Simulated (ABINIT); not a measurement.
**Dielectric calculation of KMgF3 (part 2 of 2)**

KMgF3 (Pm-3m, 5 atoms in the cell); Kohn-Sham DFT of a periodic cell, PBE, PseudoDojo NC SR PBE v0.5 stringent, no spin polarisation (ABINIT 10.8.3); cutoff 1034.03 eV, 4×4×4 k-mesh, fixed occupations. The structure derives from an entry of the Crystallography Open Database.

Geometry of the input (Å; fractional positions):
```
3.9859  0.0000  0.0000
0.0000  3.9859  0.0000
0.0000  0.0000  3.9859
K  0.5000  0.5000  0.5000
Mg 0.0000  0.0000  0.0000
F  0.0000  0.0000  0.5000
F  0.0000  0.5000  0.0000
F  0.5000  0.0000  0.0000
```

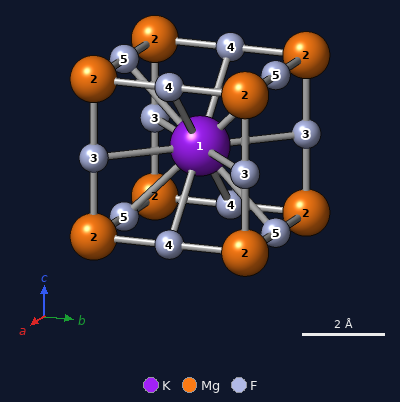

The input geometry (ball-and-stick view of the cell of the calculation, seen slightly off an axis; atoms are numbered from 1 in the order of the input). An atom can appear more than once, as a periodic image.

Output, continued
```
-Cartesian components of stress tensor (GPa)         [Pressure=  2.9122E+00 GPa]
- sigma(1 1)= -2.91219654E+00  sigma(3 2)=  0.00000000E+00
- sigma(2 2)= -2.91219654E+00  sigma(3 1)=  0.00000000E+00
- sigma(3 3)= -2.91219654E+00  sigma(2 1)=  0.00000000E+00

================================================================================
== DATASET  2 ==================================================================

--- !DatasetInfo
iteration_state: {dtset: 2, }
dimensions: {natom: 5, nkpt: 32, mband: 20, nsppol: 1, nspinor: 1, nspden: 1, mpw: 4792, }
cutoff_energies: {ecut:  38.0, pawecutdg:  -1.0, }
electrons: {nelect:   4.00000000E+01, charge:   0.00000000E+00, occopt:   1.00000000E+00, tsmear:   1.00000000E-02, }
meta: {optdriver: 1, rfelfd: 2, }
...

 mkfilename : getwfk/=0, take file _WFK from output of DATASET   1.

 Exchange-correlation functional for the present dataset will be:
  GGA: Perdew-Burke-Ernzerhof functional - ixc=11
  J.P.Perdew, K.Burke, M.Ernzerhof, PRL 77, 3865 (1996)

 Real(R)+Recip(G) space primitive vectors, cartesian coordinates (Bohr,Bohr^-1):
 R(1)=  7.5322594  0.0000000  0.0000000  G(1)=  0.1327623  0.0000000  0.0000000
 R(2)=  0.0000000  7.5322594  0.0000000  G(2)=  0.0000000  0.1327623  0.0000000
 R(3)=  0.0000000  0.0000000  7.5322594  G(3)=  0.0000000  0.0000000  0.1327623
 Unit cell volume ucvol=  4.2734222E+02 bohr^3
 Angles (23,13,12)=  9.00000000E+01  9.00000000E+01  9.00000000E+01 degrees
 setup1 : take into account q-point for computing boxcut.

 getcut: wavevector=  0.0000  0.0000  0.0000  ngfft=  45  45  45
         ecut(hartree)=     38.000   => boxcut(ratio)=   2.10509
--------------------------------------------------------------------------------

 ==>  initialize data related to q vector <==

 The list of irreducible perturbations for this q vector is:
    1)    idir= 1    ipert=   6
    2)    idir= 2    ipert=   6
    3)    idir= 3    ipert=   6

================================================================================

--------------------------------------------------------------------------------
 Perturbation wavevector (in red.coord.)   0.000000  0.000000  0.000000
 Perturbation : derivative vs k along direction   1
 The set of symmetries contains only one element for this perturbation.
 symkpt : not enough symmetry to change the number of k points.

--------------------------------------------------------------------------------

--------------------------------------------------------------------------------

 Initialisation of the first-order wave-functions :
  ireadwf=   0

--- !BeginCycle
iteration_state: {dtset: 2, }
solver: {iscf: -3, nstep: 80, nline: 4, wfoptalg: 0, }
tolerances: {tolwfr: 1.00E-18, }
...

     iter   2DEtotal(Ha)        deltaE(Ha) residm    vres2
-ETOT  1  -29.520911984853     -2.952E+01 7.147E-02 0.000E+00
 ETOT  2  -29.583275372138     -6.236E-02 6.479E-04 0.000E+00
 ETOT  3  -29.583704592242     -4.292E-04 1.154E-05 0.000E+00
 ETOT  4  -29.583708835601     -4.243E-06 1.540E-07 0.000E+00
 ETOT  5  -29.583708886790     -5.119E-08 3.295E-09 0.000E+00
 ETOT  6  -29.583708887489     -6.993E-10 4.786E-11 0.000E+00
 ETOT  7  -29.583708887500     -1.044E-11 1.089E-12 0.000E+00
 ETOT  8  -29.583708887500     -1.528E-13 1.627E-14 0.000E+00
 ETOT  9  -29.583708887500     -4.974E-14 3.831E-16 0.000E+00
 ETOT 10  -29.583708887500     -7.105E-14 5.794E-18 0.000E+00
 ETOT 11  -29.583708887500      1.066E-14 9.926E-19 0.000E+00

 At SCF step   11   max residual=  9.93E-19 < tolwfr=  1.00E-18 =>converged.
================================================================================

 ----iterations are completed or convergence reached----

 Mean square residual over all n,k,spin=   52.604E-20; max=  99.259E-20
 dfpt_looppert : ek2=    5.5667176269E+01
          f-sum rule ratio=    9.9994871094E-01
 Expectation of eigenvalue derivatives (hartree) for nkpt=  32  k points:
  (in case of degenerate eigenvalues, averaged derivative)
 kpt#   1, nband= 20, wtk=  0.03125, kpt=  0.1250  0.1250  0.1250 (reduced coord)
   0.00000   -0.00018   -0.00018   -0.00018    0.00210    0.01083   -0.00474   -0.00474
  -0.00172   -0.00172    0.00640   -0.03777    0.03454    0.03454   -0.03492   -0.03492
  -0.07786    0.01622   -0.00362   -0.00362
 prteigrs : prtvol=0 or 1, do not print more k-points.

 2DEtotal=   -0.2958370889E+02 Ha. Also 2DEtotal=   -0.805013729126E+03 eV
    (  non-var. 2DEtotal :   -2.9583708885E+01 Ha)

--------------------------------------------------------------------------------
 Perturbation wavevector (in red.coord.)   0.000000  0.000000  0.000000
 Perturbation : derivative vs k along direction   2
 The set of symmetries contains only one element for this perturbation.
 symkpt : not enough symmetry to change the number of k points.

--------------------------------------------------------------------------------

--------------------------------------------------------------------------------

 Initialisation of the first-order wave-functions :
  ireadwf=   0

--- !BeginCycle
iteration_state: {dtset: 2, }
solver: {iscf: -3, nstep: 80, nline: 4, wfoptalg: 0, }
tolerances: {tolwfr: 1.00E-18, }
...

     iter   2DEtotal(Ha)        deltaE(Ha) residm    vres2
-ETOT  1  -29.519697781715     -2.952E+01 3.877E-02 0.000E+00
 ETOT  2  -29.583263626938     -6.357E-02 5.163E-04 0.000E+00
 ETOT  3  -29.583704535060     -4.409E-04 5.517E-06 0.000E+00
 ETOT  4  -29.583708836443     -4.301E-06 9.478E-08 0.000E+00
 ETOT  5  -29.583708886546     -5.010E-08 1.176E-09 0.000E+00
 ETOT  6  -29.583708887190     -6.448E-10 2.224E-11 0.000E+00
 ETOT  7  -29.583708887199     -9.020E-12 2.991E-13 0.000E+00
 ETOT  8  -29.583708887199     -3.197E-14 5.951E-15 0.000E+00
 ETOT  9  -29.583708887199      0.000E+00 8.309E-17 0.000E+00
 ETOT 10  -29.583708887200     -7.816E-14 1.714E-18 0.000E+00
 ETOT 11  -29.583708887199      1.421E-14 9.926E-19 0.000E+00

 At SCF step   11   max residual=  9.93E-19 < tolwfr=  1.00E-18 =>converged.
================================================================================

 ----iterations are completed or convergence reached----

 Mean square residual over all n,k,spin=   51.560E-20; max=  99.259E-20
 dfpt_looppert : ek2=    5.5667176269E+01
          f-sum rule ratio=    9.9994871093E-01
 Expectation of eigenvalue derivatives (hartree) for nkpt=  32  k points:
  (in case of degenerate eigenvalues, averaged derivative)
 kpt#   1, nband= 20, wtk=  0.03125, kpt=  0.1250  0.1250  0.1250 (reduced coord)
   0.00000   -0.00018   -0.00018   -0.00018    0.00210    0.01083   -0.00474   -0.00474
  -0.00172   -0.00172    0.00640   -0.03777    0.03454    0.03454   -0.03492   -0.03492
  -0.07786    0.01622   -0.00362   -0.00362
 prteigrs : prtvol=0 or 1, do not print more k-points.

 2DEtotal=   -0.2958370889E+02 Ha. Also 2DEtotal=   -0.805013729118E+03 eV
    (  non-var. 2DEtotal :   -2.9583708885E+01 Ha)

--------------------------------------------------------------------------------
 Perturbation wavevector (in red.coord.)   0.000000  0.000000  0.000000
 Perturbation : derivative vs k along direction   3
 The set of symmetries contains only one element for this perturbation.
 symkpt : not enough symmetry to change the number of k points.

--------------------------------------------------------------------------------

--------------------------------------------------------------------------------

 Initialisation of the first-order wave-functions :
  ireadwf=   0

--- !BeginCycle
iteration_state: {dtset: 2, }
solver: {iscf: -3, nstep: 80, nline: 4, wfoptalg: 0, }
tolerances: {tolwfr: 1.00E-18, }
...

     iter   2DEtotal(Ha)        deltaE(Ha) residm    vres2
-ETOT  1  -29.520911922195     -2.952E+01 7.147E-02 0.000E+00
 ETOT  2  -29.583275371188     -6.236E-02 6.479E-04 0.000E+00
 ETOT  3  -29.583704591634     -4.292E-04 1.154E-05 0.000E+00
 ETOT  4  -29.583708834992     -4.243E-06 1.540E-07 0.000E+00
 ETOT  5  -29.583708886181     -5.119E-08 3.295E-09 0.000E+00
 ETOT  6  -29.583708886880     -6.995E-10 4.786E-11 0.000E+00
 ETOT  7  -29.583708886891     -1.048E-11 1.089E-12 0.000E+00
 ETOT  8  -29.583708886891     -2.274E-13 1.627E-14 0.000E+00
 ETOT  9  -29.583708886891      3.197E-14 3.831E-16 0.000E+00
 ETOT 10  -29.583708886891      2.132E-14 5.794E-18 0.000E+00
 ETOT 11  -29.583708886891      1.066E-14 9.926E-19 0.000E+00

 At SCF step   11   max residual=  9.93E-19 < tolwfr=  1.00E-18 =>converged.
================================================================================

 ----iterations are completed or convergence reached----

 Mean square residual over all n,k,spin=   52.591E-20; max=  99.259E-20
 dfpt_looppert : ek2=    5.5667176269E+01
          f-sum rule ratio=    9.9994871092E-01
 Expectation of eigenvalue derivatives (hartree) for nkpt=  32  k points:
  (in case of degenerate eigenvalues, averaged derivative)
 kpt#   1, nband= 20, wtk=  0.03125, kpt=  0.1250  0.1250  0.1250 (reduced coord)
   0.00000   -0.00018   -0.00018   -0.00018    0.00210    0.01083   -0.00474   -0.00474
  -0.00172   -0.00172    0.00640   -0.03777    0.03454    0.03454   -0.03492   -0.03492
  -0.07786    0.01622   -0.00362   -0.00362
 prteigrs : prtvol=0 or 1, do not print more k-points.

 2DEtotal=   -0.2958370889E+02 Ha. Also 2DEtotal=   -0.805013729110E+03 eV
    (  non-var. 2DEtotal :   -2.9583708884E+01 Ha)
================================================================================

 ---- first-order wavefunction calculations are completed ----

 Total localisation tensor (bohr^2) in cartesian coordinates
  WARNING : still subject to testing - especially symmetries.
      direction              matrix element
   alpha     beta       real part   imaginary part
     1        1       0.3874049989    0.0000000000
     1        2       0.0000000000    0.0000000000
     1        3       0.0000000000    0.0000000000
     2        1       0.0000000000    0.0000000000
     2        2       0.3874049989    0.0000000000
     2        3       0.0000000000    0.0000000000
     3        1       0.0000000000    0.0000000000
     3        2       0.0000000000    0.0000000000
     3        3       0.3874049989    0.0000000000

 respfn : d/dk was computed, but no 2DTE, so no DDB output.

================================================================================
== DATASET  3 ==================================================================

--- !DatasetInfo
iteration_state: {dtset: 3, }
dimensions: {natom: 5, nkpt: 32, mband: 20, nsppol: 1, nspinor: 1, nspden: 1, mpw: 4792, }
cutoff_energies: {ecut:  38.0, pawecutdg:  -1.0, }
electrons: {nelect:   4.00000000E+01, charge:   0.00000000E+00, occopt:   1.00000000E+00, tsmear:   1.00000000E-02, }
meta: {optdriver: 1, rfelfd: 3, }
...

 mkfilename : getwfk/=0, take file _WFK from output of DATASET   1.

 mkfilename : getddk/=0, take file _1WF from output of DATASET   2.

 Exchange-correlation functional for the present dataset will be:
  GGA: Perdew-Burke-Ernzerhof functional - ixc=11
  J.P.Perdew, K.Burke, M.Ernzerhof, PRL 77, 3865 (1996)

 Real(R)+Recip(G) space primitive vectors, cartesian coordinates (Bohr,Bohr^-1):
 R(1)=  7.5322594  0.0000000  0.0000000  G(1)=  0.1327623  0.0000000  0.0000000
 R(2)=  0.0000000  7.5322594  0.0000000  G(2)=  0.0000000  0.1327623  0.0000000
 R(3)=  0.0000000  0.0000000  7.5322594  G(3)=  0.0000000  0.0000000  0.1327623
 Unit cell volume ucvol=  4.2734222E+02 bohr^3
 Angles (23,13,12)=  9.00000000E+01  9.00000000E+01  9.00000000E+01 degrees
 setup1 : take into account q-point for computing boxcut.

 getcut: wavevector=  0.0000  0.0000  0.0000  ngfft=  45  45  45
         ecut(hartree)=     38.000   => boxcut(ratio)=   2.10509
--------------------------------------------------------------------------------

 ==>  initialize data related to q vector <==

 The list of irreducible perturbations for this q vector is:
    1)    idir= 1    ipert=   7

================================================================================

 The perturbation idir=   2  ipert=   7 is
 symmetric of a previously calculated perturbation.
 So, its SCF calculation is not needed.

 The perturbation idir=   3  ipert=   7 is
 symmetric of a previously calculated perturbation.
 So, its SCF calculation is not needed.

--------------------------------------------------------------------------------
 Perturbation wavevector (in red.coord.)   0.000000  0.000000  0.000000
 Perturbation : homogeneous electric field along direction   1
 The set of symmetries contains only one element for this perturbation.
 symkpt : not enough symmetry to change the number of k points.

--------------------------------------------------------------------------------

--------------------------------------------------------------------------------

 Initialisation of the first-order wave-functions :
  ireadwf=   0

--- !BeginCycle
iteration_state: {dtset: 3, }
solver: {iscf: 7, nstep: 80, nline: 4, wfoptalg: 0, }
tolerances: {tolvrs: 1.00E-09, }
...

     iter   2DEtotal(Ha)        deltaE(Ha) residm    vres2
-ETOT  1  -24.201529280264     -2.420E+01 1.455E-01 5.161E+03
 ETOT  2  -25.357550092797     -1.156E+00 2.553E-02 8.236E+02
 ETOT  3  -25.739457739574     -3.819E-01 4.340E-03 7.261E+01
 ETOT  4  -25.769719739819     -3.026E-02 1.841E-04 2.363E-01
 ETOT  5  -25.769779894389     -6.015E-05 2.794E-07 1.937E-02
 ETOT  6  -25.769784572262     -4.678E-06 9.808E-09 4.753E-04
 ETOT  7  -25.769784664673     -9.241E-08 1.749E-10 9.282E-06
 ETOT  8  -25.769784666498     -1.825E-09 7.416E-12 6.132E-08
 ETOT  9  -25.769784666525     -2.679E-11 9.003E-14 2.039E-09
 ETOT 10  -25.769784666526     -1.069E-12 2.041E-15 4.610E-11

 At SCF step   10       vres2   =  4.61E-11 < tolvrs=  1.00E-09 =>converged.
-open ddk wf file :runo_DS2_1WF16
-open ddk wf file :runo_DS2_1WF17
-open ddk wf file :runo_DS2_1WF18
================================================================================

 ----iterations are completed or convergence reached----

 Mean square residual over all n,k,spin=   47.110E-17; max=  20.408E-16

 2DEtotal=   -0.2576978467E+02 Ha. Also 2DEtotal=   -0.701231564037E+03 eV
    (  non-var. 2DEtotal :   -2.5769784542E+01 Ha)
================================================================================

 ---- first-order wavefunction calculations are completed ----

 ==> Compute Derivative Database <==
 The violation of the charge neutrality conditions
 by the effective charges is as follows :
    atom        electric field
 displacement     direction
       1               1        0.000966        0.000000
       1               2        0.000000        0.000000
       1               3        0.000000        0.000000
       2               1        0.000000        0.000000
       2               2        0.000966        0.000000
       2               3        0.000000        0.000000
       3               1        0.000000        0.000000
       3               2        0.000000        0.000000
       3               3        0.000966        0.000000

 Effective charge tensors after
 imposition of the charge neutrality (if requested by user),
 and eventual restriction to some part :
   atom    displacement
         1         1    1.187386E+00    0.000000E+00    0.000000E+00
         1         2    0.000000E+00    1.187386E+00    0.000000E+00
         1         3    0.000000E+00    0.000000E+00    1.187386E+00
         2         1    2.011100E+00    0.000000E+00    0.000000E+00
         2         2    0.000000E+00    2.011100E+00    0.000000E+00
         2         3    0.000000E+00    0.000000E+00    2.011100E+00
         3         1   -9.603823E-01    0.000000E+00    0.000000E+00
         3         2    0.000000E+00   -9.603823E-01    0.000000E+00
         3         3    0.000000E+00    0.000000E+00   -1.277722E+00
         4         1   -9.603823E-01    0.000000E+00    0.000000E+00
         4         2    0.000000E+00   -1.277722E+00    0.000000E+00
         4         3    0.000000E+00    0.000000E+00   -9.603823E-01
         5         1   -1.277722E+00    0.000000E+00    0.000000E+00
         5         2    0.000000E+00   -9.603823E-01    0.000000E+00
         5         3    0.000000E+00    0.000000E+00   -9.603823E-01
 Now, the imaginary part of the dynamical matrix is zeroed

  Dielectric tensor, in cartesian coordinates,
     j1       j2             matrix element
  dir pert dir pert     real part    imaginary part

   1    7   1    7         2.0890194817        -0.0000000000

   2    7   2    7         2.0890194817        -0.0000000000

   3    7   3    7         2.0890194817        -0.0000000000

  Effective charges, in cartesian coordinates,
  (from electric field response)
   if specified in the inputs, charge neutrality has been imposed
     j1       j2             matrix element
  dir pert dir pert     real part    imaginary part

   1    1   1    7         1.1873863330         0.0000000000
   1    2   1    7         2.0111001890         0.0000000000
   1    3   1    7        -0.9603822657         0.0000000000
   1    4   1    7        -0.9603822657         0.0000000000
   1    5   1    7        -1.2777219907         0.0000000000

   2    1   2    7         1.1873863330         0.0000000000
   2    2   2    7         2.0111001890         0.0000000000
   2    3   2    7        -0.9603822657         0.0000000000
   2    4   2    7        -1.2777219907         0.0000000000
   2    5   2    7        -0.9603822657         0.0000000000

   3    1   3    7         1.1873863330         0.0000000000
   3    2   3    7         2.0111001890         0.0000000000
   3    3   3    7        -1.2777219907         0.0000000000
   3    4   3    7        -0.9603822657         0.0000000000
   3    5   3    7        -0.9603822657         0.0000000000

== END DATASET(S) ==============================================================
================================================================================

 -outvars: echo values of variables after computation  --------
            acell      1.0000000000E+00  1.0000000000E+00  1.0000000000E+00 Bohr
           etotal1    -1.6376188289E+02
           etotal2    -2.9583708887E+01
           etotal3    -2.5769784667E+01
            fcart1    -0.0000000000E+00 -0.0000000000E+00 -0.0000000000E+00
                      -0.0000000000E+00 -0.0000000000E+00 -0.0000000000E+00
                      -0.0000000000E+00 -0.0000000000E+00 -0.0000000000E+00
                      -0.0000000000E+00 -0.0000000000E+00 -0.0000000000E+00
                      -0.0000000000E+00 -0.0000000000E+00 -0.0000000000E+00
            fcart3     0.0000000000E+00  0.0000000000E+00  0.0000000000E+00
                       0.0000000000E+00  0.0000000000E+00  0.0000000000E+00
                       0.0000000000E+00  0.0000000000E+00  0.0000000000E+00
                       0.0000000000E+00  0.0000000000E+00  0.0000000000E+00
                       0.0000000000E+00  0.0000000000E+00  0.0000000000E+00
            rprim      7.5322593601E+00  0.0000000000E+00  0.0000000000E+00
                       0.0000000000E+00  7.5322593601E+00  0.0000000000E+00
                       0.0000000000E+00  0.0000000000E+00  7.5322593601E+00
           strten1    -9.8983548610E-05 -9.8983548610E-05 -9.8983548610E-05
                       0.0000000000E+00  0.0000000000E+00  0.0000000000E+00
           strten3     0.0000000000E+00  0.0000000000E+00  0.0000000000E+00
                       0.0000000000E+00  0.0000000000E+00  0.0000000000E+00
           xangst      1.9929499986E+00  1.9929499986E+00  1.9929499986E+00
                       0.0000000000E+00  0.0000000000E+00  0.0000000000E+00
                       0.0000000000E+00  0.0000000000E+00  1.9929499986E+00
                       0.0000000000E+00  1.9929499986E+00  0.0000000000E+00
                       1.9929499986E+00  0.0000000000E+00  0.0000000000E+00
             xred      5.0000000000E-01  5.0000000000E-01  5.0000000000E-01
                       0.0000000000E+00  0.0000000000E+00  0.0000000000E+00
                       0.0000000000E+00  0.0000000000E+00  5.0000000000E-01
                       0.0000000000E+00  5.0000000000E-01  0.0000000000E+00
                       5.0000000000E-01  0.0000000000E+00  0.0000000000E+00
 Calculation completed.
```

Key numbers

- outcome: converged
- space group (tolerance 0.01 Å): Pm-3m (221)
- electrons treated: 40
- free energy: −4456.1878 eV
- Fermi energy: 0.730 eV
- pressure: 2.91 GPa
- largest force (length of the vector): under 0.001 eV/Å
- ε∞ (xx, yy, zz): 2.09, 2.09, 2.09
- Born charges (mean of the diagonal): Mg2 (2.01 e); K1 (1.19 e); all 3 F atoms (−1.07 e)

Hardware used: one thread of Arm Neoverse V1. The host was shared with other jobs.
